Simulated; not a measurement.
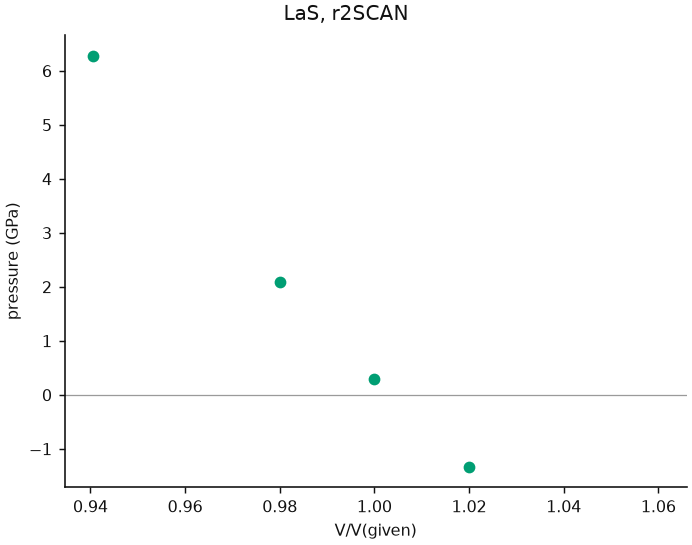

The figure shows the pressure against V/V(given) for LaS, space group Fm-3m (No. 225).

Structure:
```yaml
crystal:
  lattice:
    - [0.00000, 2.94160, 2.94160]
    - [2.94160, 0.00000, 2.94160]
    - [2.94160, 2.94160, 0.00000]
  atoms:
    - { symbol: La, position: [0.00000, 0.00000, 0.00000] }
    - { symbol: S, position: [0.50000, 0.50000, 0.50000] }
```

Computed with an electronic-structure code: periodic Kohn-Sham DFT of a crystal at fixed atoms, scaled to the stated factor times the given cell; pressure positive in compression. Level: r2SCAN.

- method: all-electron LAPW
- relativity: scalar
- k mesh: 11×11×11
- occupations: Fermi–Dirac
- smearing width: 0.05 eV
- basis error target: 0.5 (meV/atom)
- nucleus: Gaussian

V(given) is 25.45 Å³/atom.

The point at V/V(given) 1.060 is left out of the plot. What does the calculation give there?

```csv
V/V(given),pressure (GPa)
1.060,-4.1
```

Note: no spin-orbit coupling on heavy atoms.

Run times: 5 timed runs behind this (inputs of 2 atoms) took 18 to 28 s of wall time each (median 20 s), on one thread (processor not recorded). The program was a development build.
